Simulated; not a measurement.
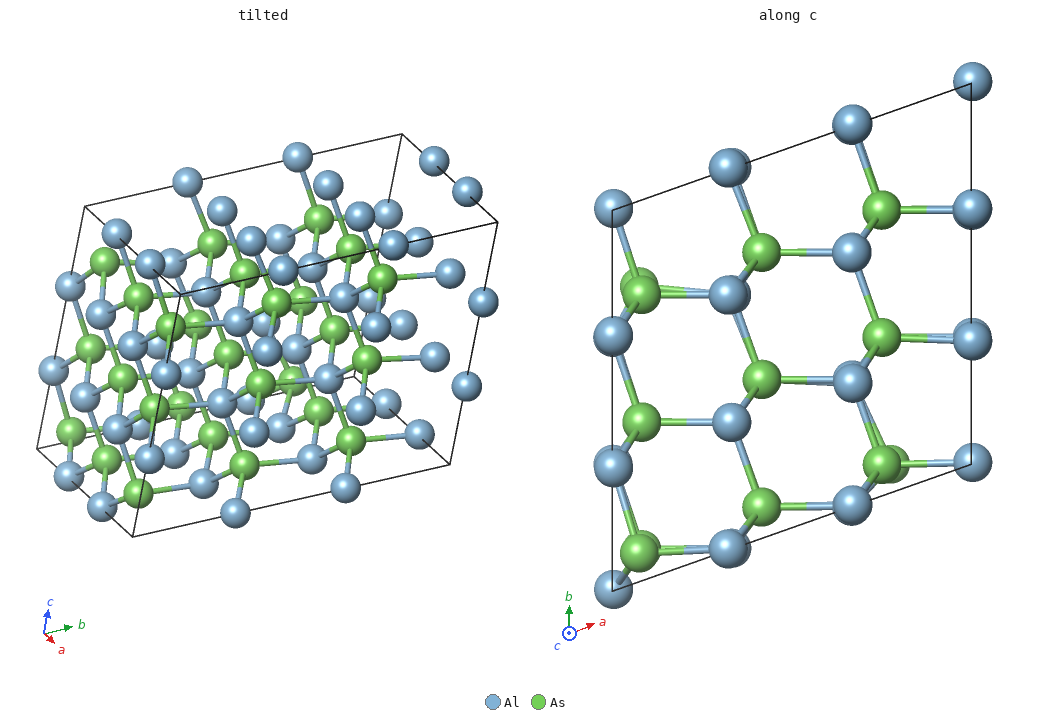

We look at a ball-and-stick model of the crystal slightly off an axis and along the c axis. The lines enclose the simulation cell; boundary atoms appear with their images.

Edges and angles: a = 12.01 Å, b = 12.01 Å, c = 12.01 Å, α = 60.00°, β = 60.00°, γ = 60.00°.

Counted as bonded: Al–As up to 3.09 Å (cut-off distances).

The composition is Al$_{26}$As$_{27}$.

**Which of the Bravais lattices applies?**

Face-centred cubic.

**Which atoms are bonded to Al?**

Four As in a tetrahedral arrangement at about 2.4 Å.

**Describe the bonded network.**

The bonds build a three-dimensional framework.

Its origin is a structure as deposited in the Crystallography Open Database, repeated into a supercell with a point defect put in. The atoms were relaxed in a fixed cell with DFT, PBE, plane-wave PAW, scalar-relativistic.

Run time: the run behind this (53 atoms in its input) took 3.3 min (wall time) on 4 threads of Arm Neoverse V2, with a peak memory of 6.9 GiB. The host was shared, so the time is rough. The program was a development build.
